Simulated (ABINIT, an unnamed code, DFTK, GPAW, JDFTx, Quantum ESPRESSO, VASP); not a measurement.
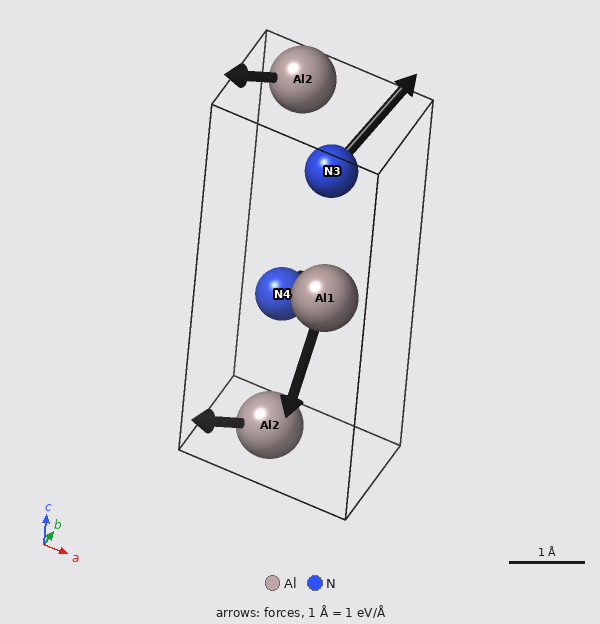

AlN (4 atoms) with its atoms moved off their places at random, by some hundredths of an ångström. The arrows are the forces from DFTK (PseudoDojo 0.4.1 standard). The parent cell is a structure as deposited in the Crystallography Open Database.

```
Al N
1.0
     3.11300    0.00000    0.00000
    -1.55650    2.69594    0.00000
     0.00000    0.00000    4.98100
Al N
2 2
Direct
  0.66489 0.33750 0.50173
  0.32590 0.67039 0.99387
  0.64066 0.31637 0.86875
  0.32689 0.66311 0.37511
```

The same cell was run in seven programs or potential sets. Alike in all runs: functional PBE; k mesh 10 × 10 × 6 on the run's cell of 4 atoms; occupations fermi-dirac, width 0.05 eV; no spin polarisation; no spin-orbit coupling. The table gives the size of the force on each atom, with the net force on the cell removed.

| program | force on Al1 (eV/Å) | force on Al2 (eV/Å) | force on N3 (eV/Å) | force on N4 (eV/Å) |
| --- | --- | --- | --- | --- |
| DFTK (PseudoDojo 0.4.1 standard) | 1.320 | 0.846 | 1.409 | 0.264 |
| VASP (PBE potentials, release 64 Al, N) | 1.307 | 0.832 | 1.389 | 0.259 |
| unnamed code (unnamed-code PAW soft_1) | 1.308 | 0.831 | 1.387 | 0.259 |
| GPAW (PAW data 1.2.1) | ? | ? | ? | ? |
| ABINIT (JTH PAW PBE v2.0) | 1.332 | 0.852 | 1.423 | 0.264 |
| Quantum ESPRESSO (SSSP 1.3 efficiency) | 1.328 | 0.847 | 1.411 | 0.264 |
| JDFTx (PseudoDojo 0.5 standard) | 1.320 | 0.846 | 1.409 | 0.264 |

Question: Estimate the row of GPAW (PAW data 1.2.1).

Answer: 1.345 eV/Å on Al1, 0.859 eV/Å on Al2, 1.428 eV/Å on N3 and 0.268 eV/Å on N4. The medians of the other rows are 1.320, 0.846, 1.409, 0.264 eV/Å.

Question: How well do the programs agree?

Answer: The force on N3, the largest, spans 1.387 to 1.428 eV/Å. Against the median force vectors, the rows deviate by 0.010 eV/Å rms as a rule and by 0.018 eV/Å at most. With one functional throughout, the spread comes from potentials, basis sets and numerical settings. Deviations count direction as well as size.

Cost of the runs:

|  | DFTK | VASP | unnamed code | GPAW | ABINIT | Quantum ESPRESSO | JDFTx |
| --- | --- | --- | --- | --- | --- | --- | --- |
| wall time | — | — | 11 s | — | — | — | — |
| run on | 1 thread | 1 core | 1 thread | 1 thread | 1 thread | 1 thread | 1 thread |
| processor | Intel Xeon Platinum 8375C (Ice Lake) | Intel Xeon 6975P-C (Granite Rapids) | Intel Xeon at 2.3 GHz | Arm Neoverse V1 | Arm Neoverse V1 | Arm Neoverse V2 | Arm Neoverse V1 |
| launch command | `julia --threads=1 run.jl` | `mpirun -np 1 vasp_std > vasp.out` | `dft run input.yaml --threads 1 --pin off --max-ram 3584MiB --backend cpu --events-out ev --progress --plain --runs-dir out` | `OMP_NUM_THREADS=1 python run.py` | `abinit run.abi > log 2>&1` | `OMP_NUM_THREADS=1 pw.x -in pw.in > pw.out` | `jdftx -c 1 -i AlN.in -o AlN.out` |

Time is that of a single run on a shared host, so it is rough. A run may also have computed things that aren't shown. The unnamed code was a development build. The version of Quantum ESPRESSO was 7.5.
